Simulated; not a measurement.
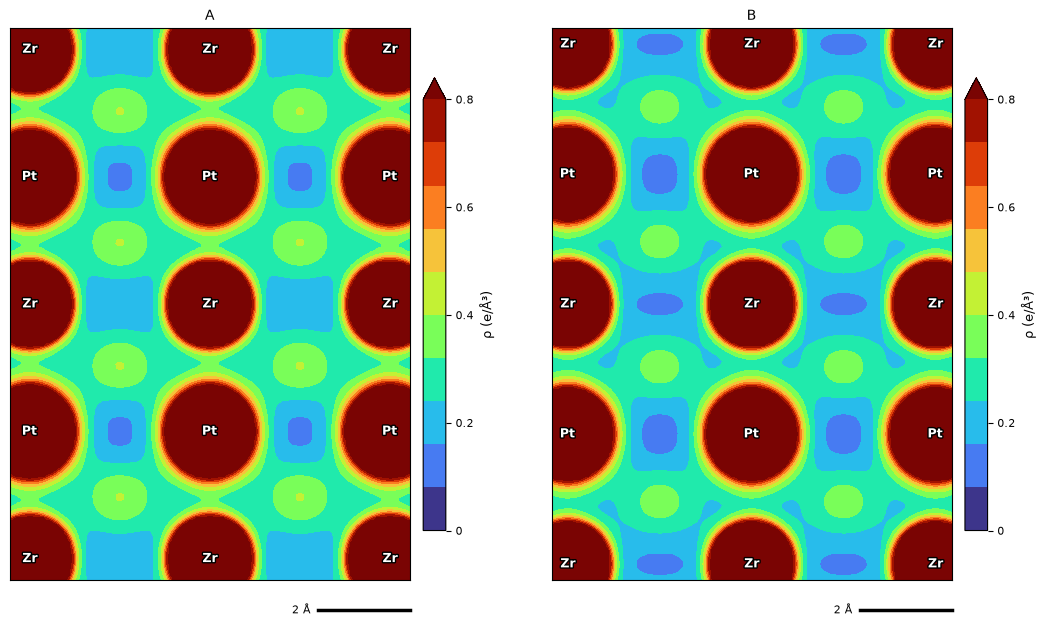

ZrPt₃. The valence pseudo-density of two cells that differ in size, on the (110) plane of each (indices in the axes of the calculation cell), at one length scale and on one colour scale; one has 15.0 and the other 16.0 Å³ an atom.

Space group Pm-3m.

The calculation used an electronic-structure code, DFT PBEsol, scalar-relativistic, plane waves, PAW.

Q: Which panel shows the smaller cell, and what does the compression change?

A: Panel A is the smaller cell, by 6 % in volume. From the larger cell to the smaller, Zr–Pt goes from 2.83 to 2.77 Å, and the density at its midpoint from 0.31 to 0.34 e/Å³; the pressure goes from 0.0 to 18 GPa.

Run times: of two timed runs behind this (inputs of 4 atoms), the shorter took 9.1 s of wall time and the longer 35 s, on one thread of Arm Neoverse V1. The hosts were shared, and the program was a development build.
